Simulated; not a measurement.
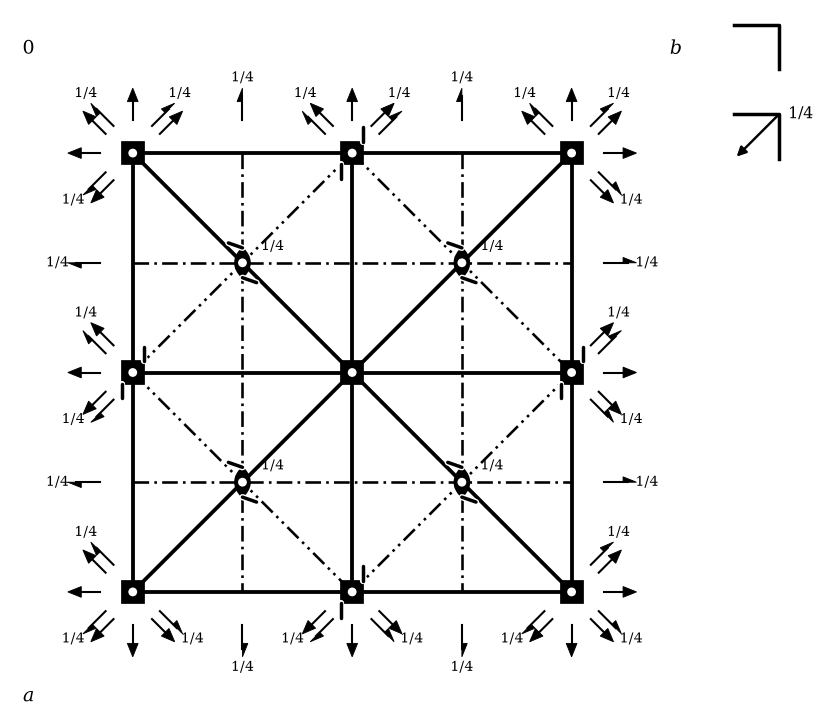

Symmetry elements of a space group, projected down c, computed from the operations of a computed or model structure of composition SrC2.

Graphical symbols as in the International Tables (origin upper left, heights as fractions; handed screw axes are marked by their printed symbols).

### Give the Hermann–Mauguin symbol and number.

No. 139, I4/mmm; body-centred tetragonal, point group 4/mmm, 32 general positions a cell.

### List the elements shown.

4₂ axes along c at (0, 1/2), (1/2, 0); 4 axes along c at (0, 0), (1/2, 1/2); 2₁ axes along c at (1/4, 1/4), (1/4, 3/4), (3/4, 1/4), (3/4, 3/4); inversion centres at (0, 0), (0, 1/2), (1/4, 1/4; c height 1/4), (1/4, 3/4; c height 1/4), (1/2, 0), (1/2, 1/2), (3/4, 1/4; c height 1/4), (3/4, 3/4; c height 1/4); mirror planes holding c and [1 1 0] or [−1 1 0]; e glide planes holding c and [1 1 0] or [−1 1 0]; mirror planes normal to a, at x = 0, 1/2; n glide planes normal to a, at x = 1/4, 3/4; mirror planes normal to b, at y = 0, 1/2; n glide planes normal to b, at y = 1/4, 3/4; a mirror plane normal to c at height 0; an n glide plane normal to c at height 1/4; 2 axes along [1 1 0] at heights 0, 1/4; 2 axes along [−1 1 0] at heights 0, 1/4; 2 axes along a at height 0; 2 axes along b at height 0; 2₁ axes along [1 1 0] at heights 0, 1/4; 2₁ axes along [−1 1 0] at heights 0, 1/4; 2₁ axes along a at height 1/4; 2₁ axes along b at height 1/4. Heights repeat every half period; positions are (a, b) fractions, modulo 1.

### Write the general positions (in any order).

For each centring vector (0, 0, 0), (1/2, 1/2, 1/2):
x, y, z; −x, −y, −z; −y, x, z; y, −x, −z; −x, −y, z; x, y, −z; y, −x, z; −y, x, −z; x, −y, −z; −x, y, z; −y, −x, −z; y, x, z; −x, y, −z; x, −y, z; y, x, −z; −y, −x, z

A run of the PBE relaxation behind this (3 atoms in its input) took 12 s (wall time) on 2 threads of Arm Neoverse N1, with a peak memory of 0.39 GiB. Launch command: `dft run input.yaml --threads 2 --pin off --max-ram 2211MiB --backend cpu --events-out ev --progress --plain --runs-dir out`. The host was shared, so the time is rough. The program was a development build.
